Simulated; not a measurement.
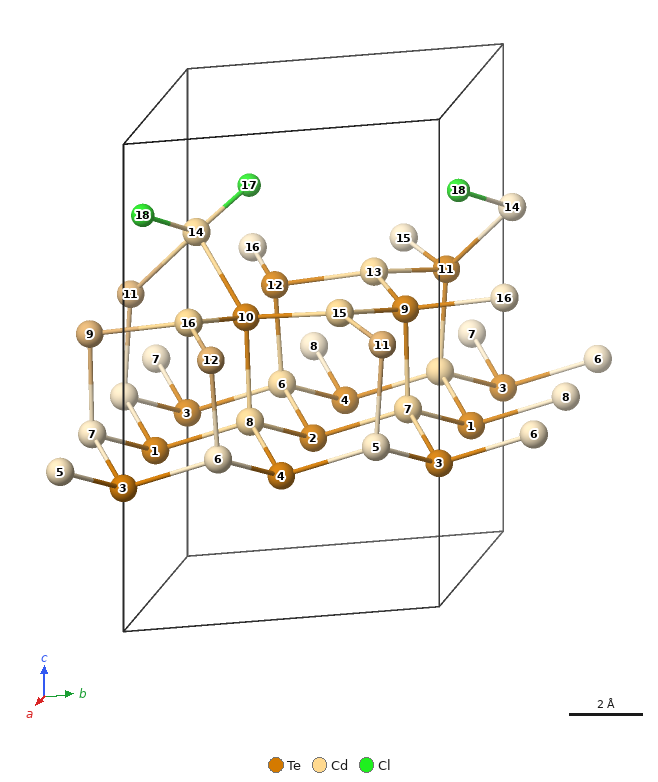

Fig. 1: The input geometry (ball-and-stick view of the cell of the calculation, with the vacuum cut short, seen slightly off an axis; neighbours outside the cell are drawn fainter; atoms are numbered from 1 in the order of the input). An atom can appear more than once, as a periodic image.

## Cd$_{4}$Te$_{4}$Cl: single-point calculation (part 1 of 2)

The run: single-point calculation of Cd$_{4}$Te$_{4}$Cl (slab, 18 atoms in the cell). Method and program: DFT PBE+D3(BJ), scalar-relativistic, plane waves, PAW, no spin polarisation.

The structure derives from an entry of the Crystallography Open Database. It belongs to a series of runs on one base structure; here: the whole at its places in the relaxed adsorbed structure. Figures and captions count atoms from 1; the log counts them from 0 in places.

### The input
```yaml
crystal:
  lattice:
    - [9.2158675158, 0.0, 0.0]
    - [-4.6079337579, 7.9811753866, 0.0]
    - [0.0, 0.0, 24.7010526981]
  atoms:
    - { symbol: Te, position: [0.5, 0.0, 0.3238728364] }
    - { symbol: Te, position: [0.5, 0.5, 0.3238728364] }
    - { symbol: Te, position: [0.0, 0.0, 0.3238728364] }
    - { symbol: Te, position: [0.0, 0.5, 0.3238728364] }
    - { symbol: Cd, position: [0.1666666667, 0.8333333333, 0.3619518022] }
    - { symbol: Cd, position: [0.1666666667, 0.3333333333, 0.3619518022] }
    - { symbol: Cd, position: [0.6666666667, 0.8333333333, 0.3619518022] }
    - { symbol: Cd, position: [0.6666666667, 0.3333333333, 0.3619518022] }
    - { symbol: Te, position: [0.6731692647, 0.8268307353, 0.4776668559] }
    - { symbol: Te, position: [0.6425419866, 0.3156613443, 0.4801921135] }
    - { symbol: Te, position: [0.1843386557, 0.8574580134, 0.4801921135] }
    - { symbol: Te, position: [0.1856254796, 0.3143745204, 0.4778249113] }
    - { symbol: Cd, position: [0.3252198037, 0.6570184095, 0.495353726] }
    - { symbol: Cd, position: [0.3922035284, 0.1077964716, 0.5623439924] }
    - { symbol: Cd, position: [0.8461083372, 0.6538916628, 0.4930513596] }
    - { symbol: Cd, position: [0.8429815905, 0.1747801963, 0.495353726] }
    - { symbol: Cl, position: [0.2532692951, 0.2467307049, 0.6002352811] }
    - { symbol: Cl, position: [0.5333928699, -0.0333928699, 0.5977764235] }
basis:
  ecutwfc: 420
kpoints:
  mp_grid: { grid: [2, 2, 1] }
hamiltonian:
  xc: pbe
  dispersion: d3bj
scf:
  occupations: { method: gaussian, width: 0.05 }
output:
  forces: true
  eigenvalues: true
  write_density: true
  volumetric_format: npy
efield:
  axis: 3
  dipole_correction: true
  ramp_width: 0.04
```

Machine: 4 threads of AMD EPYC (Zen 5), 32 GiB of memory available, shared host.

Launched with:
```bash
dft run input.yaml --threads 4 --pin off --max-ram 10240MiB --backend cpu --events-out ev --progress --plain --runs-dir out
```

### Output
```
Engine: dft, x86_64-unknown-linux-gnu
Pseudopotentials: kind: paw
Pseudopotential: Te, paw, valence charge 16, recommended cutoff 420 eV (normal), Te.paw
Pseudopotential: Cd, paw, valence charge 20, recommended cutoff 420 eV (normal), Cd.paw
Pseudopotential: Cl, paw, valence charge 7, recommended cutoff 420 eV (normal), Cl.paw
Functional definition: PBE
  parameter kappa = 0.804
  parameter beta = 0.06672455060314922
  exchange = pbe_x(kappa = kappa, mu = beta*pi^2/3)
  correlation = pbe_c(beta = beta)
Crystal: 18 atoms, lattice volume = 1816.848 Å³
Basis set: ecut = 420 eV, 35603 PW (Γ), exchange–correlation on 128×128×360 points (8 copies of the dense FFT grid, shifted against one another)
Bands: 182, of which v1, the nominal top of the filled ones, is band 151 counted from 1 (150 counted from 0)
Symmetry: 2 space group operations
Space group: Cm (ITA 8), of the structure as read, at distance tolerance 1.2e-4 Å
k-points: 3 of 4
Non-local potential: Te, projectors of the file, l = 0: 2, l = 1: 2, l = 2: 2, l = 3: 2
Non-local potential: Cd, projectors of the file, l = 0: 3, l = 1: 2, l = 2: 2, l = 3: 1
Non-local potential: Cl, projectors of the file, l = 0: 2, l = 1: 2, l = 2: 2
PAW form: soft (Blöchl's): semilocal exchange-correlation on the pseudo side does not see the compensation charge
PAW one-centre angular grid: Te, 590 points (default); XC on 64 Gauss nodes
PAW one-centre angular grid: Cd, 590 points (default); XC on 64 Gauss nodes
PAW one-centre angular grid: Cl, 110 points (default); XC on 64 Gauss nodes
Initial density: superposition of atomic densities (neutral atoms: chi_scale 0, normalization atom), corrected by the library's trained network
Initial wavefunctions: pseudopotential atomic-orbital guess
Functional: x = pbe(κ = 0.804, μ = 0.2195149727645171), c = pbe(β = 0.06672455060314922)
SCF iter   1: F=—  HF=-124044.271935 eV  |F-HF|=—  |Δ(HF+E_count)|=         —  Δρ=1.53e-3  dr2=3.29e-1  ethr=1.77e-3  p=-0.004 e·Å  D=-3.90e-4 V/Å  ΔV_dip=0.01 eV  dr2_dipole=6.23e-2  V_vac-E_F(+/−)=5.88/5.87 eV  ⟨swp⟩=7.7  Hψ=2324  notcnv=0  defer=62
efield: sawtooth ramp at fractional position 0.9421 (placed from the atoms, in the widest stretch of the axis that holds none; the zero of the levels goes with the place), width 0.0400; the density the first Hamiltonian is built on has a dipole p = -0.004 e·Å; the dipole correction subtracts the counter field D = -3.90e-4 V/Å, which shifts the + side's vacuum level by +0.01 eV against the − side's; the planar-averaged density in the ramp window peaks in size at 6.8e-6 e/Å³
preconditioner: auto → LDOS  [insulator: Δε(μ)=0.070 eV  Ē_g=10.777 eV  σ=0.050 eV  W_gap=0.59  n_scr=224 (ndim 8)  ℏωp=11.0 eV  f_vac=0.653  D(μ)=17.23/eV (n_scr^D=64)  ε∞_Penn≈2.0  β→1.0]
SCF iter   2: F=—  HF=-124044.225488 eV  |F-HF|=—  |Δ(HF+E_count)|=   4.64e-2  Δρ=1.07e-3  dr2=5.57e-2  ethr=1.09e-4  p=-0.070 e·Å  D=-6.93e-3 V/Å  ΔV_dip=0.17 eV  dr2_dipole=6.33e-3  V_vac-E_F(+/−)=6.09/5.92 eV  ⟨swp⟩=3.0  Hψ=842  notcnv=0  defer=73
SCF iter   3: F=—  HF=-124044.224038 eV  |F-HF|=—  |Δ(HF+E_count)|=   1.45e-3  Δρ=8.74e-4  dr2=5.58e-2  ethr=1.84e-5  p=-0.089 e·Å  D=-8.85e-3 V/Å  ΔV_dip=0.22 eV  dr2_dipole=5.99e-3  V_vac-E_F(+/−)=6.14/5.93 eV  ⟨swp⟩=2.3  Hψ=859  notcnv=0  defer=73
SCF iter   4: F=—  HF=-124044.214843 eV  |F-HF|=—  |Δ(HF+E_count)|=   9.20e-3  Δρ=3.58e-4  dr2=8.76e-3  ethr=1.84e-5  p=-0.098 e·Å  D=-9.78e-3 V/Å  ΔV_dip=0.24 eV  dr2_dipole=1.46e-3  V_vac-E_F(+/−)=6.18/5.93 eV  ⟨swp⟩=2.0  Hψ=844  notcnv=0  defer=73
SCF iter   5: F=—  HF=-124044.213978 eV  |F-HF|=—  |Δ(HF+E_count)|=   8.65e-4  Δρ=2.27e-4  dr2=3.33e-3  ethr=2.90e-6  p=-0.107 e·Å  D=-1.06e-2 V/Å  ΔV_dip=0.26 eV  dr2_dipole=5.67e-4  V_vac-E_F(+/−)=6.20/5.94 eV  ⟨swp⟩=2.0  Hψ=816  notcnv=0  defer=73
SCF iter   6: F=—  HF=-124044.213981 eV  |F-HF|=—  |Δ(HF+E_count)|=   3.10e-6  Δρ=1.84e-4  dr2=2.52e-3  ethr=1.10e-6  p=-0.107 e·Å  D=-1.07e-2 V/Å  ΔV_dip=0.26 eV  dr2_dipole=5.16e-4  V_vac-E_F(+/−)=6.20/5.94 eV  ⟨swp⟩=2.0  Hψ=541  notcnv=0  defer=73
SCF iter   7: F=—  HF=-124044.213858 eV  |F-HF|=—  |Δ(HF+E_count)|=   1.23e-4  Δρ=1.47e-4  dr2=1.42e-3  ethr=8.34e-7  p=-0.109 e·Å  D=-1.08e-2 V/Å  ΔV_dip=0.27 eV  dr2_dipole=2.87e-4  V_vac-E_F(+/−)=6.20/5.93 eV  ⟨swp⟩=2.0  Hψ=559  notcnv=0  defer=73
SCF iter   8: F=—  HF=-124044.213708 eV  |F-HF|=—  |Δ(HF+E_count)|=   1.50e-4  Δρ=9.76e-5  dr2=4.61e-4  ethr=4.72e-7  p=-0.112 e·Å  D=-1.12e-2 V/Å  ΔV_dip=0.28 eV  dr2_dipole=4.79e-5  V_vac-E_F(+/−)=6.21/5.93 eV  ⟨swp⟩=2.0  Hψ=681  notcnv=0  defer=73
SCF iter   9: F=—  HF=-124044.213606 eV  |F-HF|=—  |Δ(HF+E_count)|=   1.02e-4  Δρ=4.83e-5  dr2=9.31e-5  ethr=1.53e-7  p=-0.114 e·Å  D=-1.13e-2 V/Å  ΔV_dip=0.28 eV  dr2_dipole=3.02e-6  V_vac-E_F(+/−)=6.21/5.93 eV  ⟨swp⟩=2.0  Hψ=681  notcnv=0  defer=73
SCF iter  10: F=—  HF=-124044.213996 eV  |F-HF|=—  |Δ(HF+E_count)|=   3.89e-4  Δρ=2.94e-5  dr2=4.68e-5  ethr=3.08e-8  p=-0.114 e·Å  D=-1.14e-2 V/Å  ΔV_dip=0.28 eV  dr2_dipole=1.61e-6  V_vac-E_F(+/−)=6.21/5.93 eV  ⟨swp⟩=2.0  Hψ=853  notcnv=0  defer=73
SCF iter  11: F=—  HF=-124044.213998 eV  |F-HF|=—  |Δ(HF+E_count)|=   2.67e-6  Δρ=1.91e-5  dr2=2.19e-5  ethr=1.55e-8  p=-0.115 e·Å  D=-1.14e-2 V/Å  ΔV_dip=0.28 eV  dr2_dipole=5.66e-8  V_vac-E_F(+/−)=6.21/5.93 eV  ⟨swp⟩=2.0  Hψ=559  notcnv=0  defer=73
SCF iter  12: F=—  HF=-124044.213998 eV  |F-HF|=—  |Δ(HF+E_count)|=   1.08e-7  Δρ=1.38e-5  dr2=1.14e-5  ethr=7.25e-9  p=-0.115 e·Å  D=-1.14e-2 V/Å  ΔV_dip=0.28 eV  dr2_dipole=1.93e-9  V_vac-E_F(+/−)=6.21/5.93 eV  ⟨swp⟩=2.0  Hψ=518  notcnv=0  defer=73
SCF iter  13: F=—  HF=-124044.213999 eV  |F-HF|=—  |Δ(HF+E_count)|=   7.23e-7  Δρ=1.06e-5  dr2=6.15e-6  ethr=3.77e-9  p=-0.115 e·Å  D=-1.15e-2 V/Å  ΔV_dip=0.28 eV  dr2_dipole=9.37e-9  V_vac-E_F(+/−)=6.21/5.93 eV  ⟨swp⟩=2.0  Hψ=804  notcnv=0  defer=73
SCF iter  14: F=—  HF=-124044.213999 eV  |F-HF|=—  |Δ(HF+E_count)|=   3.32e-7  Δρ=7.35e-6  dr2=3.13e-6  ethr=2.04e-9  p=-0.115 e·Å  D=-1.15e-2 V/Å  ΔV_dip=0.28 eV  dr2_dipole=5.77e-10  V_vac-E_F(+/−)=6.21/5.93 eV  ⟨swp⟩=2.0  Hψ=816  notcnv=0  defer=73
SCF iter  15: F=—  HF=-124044.213998 eV  |F-HF|=—  |Δ(HF+E_count)|=   3.06e-7  Δρ=5.99e-6  dr2=2.08e-6  ethr=1.04e-9  p=-0.115 e·Å  D=-1.15e-2 V/Å  ΔV_dip=0.28 eV  dr2_dipole=7.05e-9  V_vac-E_F(+/−)=6.21/5.93 eV  ⟨swp⟩=2.0  Hψ=720  notcnv=0  defer=73
SCF iter  16: F=—  HF=-124044.213998 eV  |F-HF|=—  |Δ(HF+E_count)|=   2.31e-7  Δρ=4.75e-6  dr2=1.31e-6  ethr=6.90e-10  p=-0.115 e·Å  D=-1.15e-2 V/Å  ΔV_dip=0.28 eV  dr2_dipole=1.76e-8  V_vac-E_F(+/−)=6.21/5.93 eV  ⟨swp⟩=2.0  Hψ=554  notcnv=0  defer=73
SCF iter  17: F=—  HF=-124044.213998 eV  |F-HF|=—  |Δ(HF+E_count)|=   2.21e-8  Δρ=3.20e-6  dr2=5.55e-7  ethr=4.33e-10  p=-0.115 e·Å  D=-1.15e-2 V/Å  ΔV_dip=0.28 eV  dr2_dipole=1.79e-8  V_vac-E_F(+/−)=6.21/5.93 eV  ⟨swp⟩=2.0  Hψ=673  notcnv=0  defer=73
SCF iter  18: F=—  HF=-124044.213998 eV  |F-HF|=—  |Δ(HF+E_count)|=   8.14e-8  Δρ=1.72e-6  dr2=1.66e-7  ethr=1.84e-10  p=-0.115 e·Å  D=-1.15e-2 V/Å  ΔV_dip=0.28 eV  dr2_dipole=2.13e-8  V_vac-E_F(+/−)=6.21/5.93 eV  ⟨swp⟩=2.0  Hψ=816  notcnv=0  defer=73
SCF iter  19: F=-124044.213998 eV  HF=-124044.213998 eV  |F-HF|=1.09e-7  |Δ(HF+E_count)|=   1.62e-7  Δρ=1.06e-6  dr2=5.31e-8  ethr=3.31e-11  p=-0.115 e·Å  D=-1.15e-2 V/Å  ΔV_dip=0.28 eV  dr2_dipole=6.75e-9  V_vac-E_F(+/−)=6.21/5.93 eV  ⟨swp⟩=21.3  Hψ=3350  notcnv=0
SCF 1 converged in 19 iterations: F = -124044.213998 eV  dr2 = 5.31e-8
  greatest PAW one-centre occupation: 1.000 electrons in one spin orbital (limit 2), on the Cd atom at site 5 (counted from 0), in its partial waves of l = 0
```

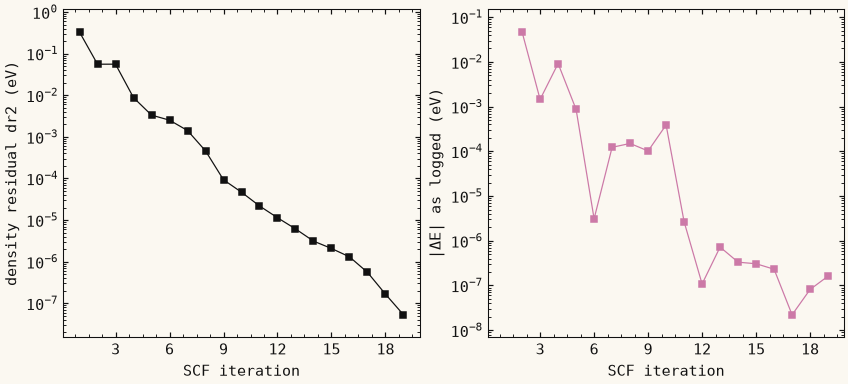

Fig. 2: Convergence of the self-consistent field: density residual dr2 and size of the energy change against the SCF iteration. The residual falls almost steadily, with no more than small rises.

```
SCF converged after 19 iterations
Free energy (F): -124044.213998 eV
Harris-Foulkes:  -124044.213998 eV  (|F-HF|=1.09e-7)
Internal energy: -124044.188151 eV  (E = F + TS)
E sigma→0 (E₀):  -124044.201075 eV
Entropy (-TS):   -0.025848 eV (-1.436 meV/atom)
Fermi energy:    -1.861150 eV
Dipole field:    D = -0.011437 V/Å  (p = -0.114833 e·Å, saw-weighted, corrected)
Work function:   Φ+ = 6.2094 eV   Φ− = 5.9269 eV
Levels:          The Fermi level and band energies are counted from a zero that moves with the ramp; work functions are not
--- Per-component energies (eV) ---
  E_band       = -9013.292040
  E_kinetic    = 5796.471079
  E_local      = -269395.458420  (includes V_loc(G=0)·N_el)
  E_nonlocal   = -2158.002362
  E_hartree    = 133471.759479
  E_xc         = -2615.061046
  E_vxc        = -2839.651831  (∫ρ·V_xc dr)
  E_paw        = -71284.622168  (= ΣΔE_a)
  E_vpaw       = -7357.354358  (= ΣTr[D̂ρ^β])
  E_aug_tail   = -0.001160  (compensation charges beyond the density's cutoff)
  E_efield     = 0.000657  (sawtooth field / dipole correction)
  E_vefield    = -2.793844  (∫n·V_field dr)
  E_ewald      = 82144.884162
  E_disp       = -4.158372  (pairwise vdW)
  E_smearing   = -0.025848  (= −TS)
  E_closure    = 0.000000  (closes the sum)
  Σ components = -124044.213998   (vs F -124044.213998, Δ=0.00e0)
--- Forces (eV/Å), atoms counted from 1 ---
  atom   1  Te     0.04031764    -0.02327740    -0.20444888
  atom   2  Te    -0.01476444    -0.04128479    -0.10353640
  atom   3  Te     0.02837146     0.03342877    -0.10353640
  atom   4  Te    -0.01692847     0.00977365     0.05013172
  atom   5  Cd     0.05807355     0.08251806     0.10231800
  atom   6  Cd     0.01127753    -0.00651109     0.03075834
  atom   7  Cd    -0.05934969     0.03426556     0.10205674
  atom   8  Cd    -0.04242597    -0.09155220     0.10231800
  atom   9  Te    -0.00140086     0.00080878     0.01953805
  atom  10  Te    -0.00328995     0.00099146     0.00072339
  atom  11  Te    -0.00250361     0.00235345     0.00072339
  atom  12  Te    -0.00185551     0.00107128     0.00611130
  atom  13  Cd     0.00682369    -0.01951972    -0.00334850
  atom  14  Cd     0.00875000    -0.00505181     0.01921974
  atom  15  Cd    -0.00419465     0.00242178     0.00544058
  atom  16  Cd     0.02031642     0.00385038    -0.00334850
  atom  17  Cl    -0.01157515     0.00668292    -0.00624454
  atom  18  Cl    -0.01562459     0.00902086    -0.01486460
  max |Σ_I F_I| component: 1.74e-5 eV/Å
--- Band table (eV) ---
```

Run time: the PBE+D3(BJ) single point behind this (18 atoms in its input) took 10 s on 4 threads of AMD EPYC 9R45 (Zen 5). The machine was shared, so the time is rough. The program was a development build.
